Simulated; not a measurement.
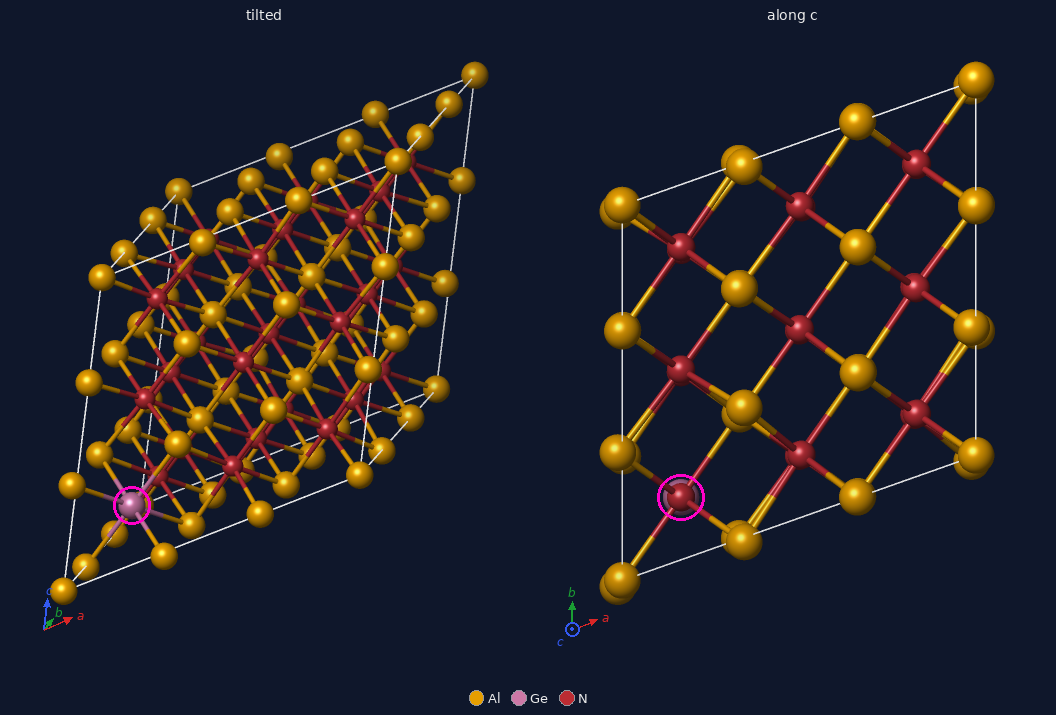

The crystal in a ball-and-stick representation, seen slightly off an axis and along the c axis. The box is the simulation cell; atoms on or close to its faces, edges and corners are drawn wherever they repeat.

The composition is Al$_{27}$GeN$_{26}$.

**What are the neighbours of N?**

Six Al in a distorted octahedral arrangement.

**Describe the circled atom and its bonds.**

It is the only germanium atom in the cell, bonded to six Al in an octahedral arrangement.

**What is the topology of the bonding, in broad terms?**

The bonds build a three-dimensional framework.

The cell started as an entry, possibly a prediction, of the Crystallography Open Database, repeated into a supercell with a point defect put in. The atoms were relaxed in a fixed cell with DFT, PBE, plane-wave PAW, scalar-relativistic.

At this level of theory the cell isn't at rest (compressed, at 42 GPa), so its distances can differ from those at equilibrium, the more so the softer the solid.

Timing: the run behind this (54 atoms in its input) took 82 s of wall time on one thread of Intel Xeon Platinum 8488C (Sapphire Rapids), with a peak memory of 1 GiB. The host was shared with other jobs. The program was a development build.
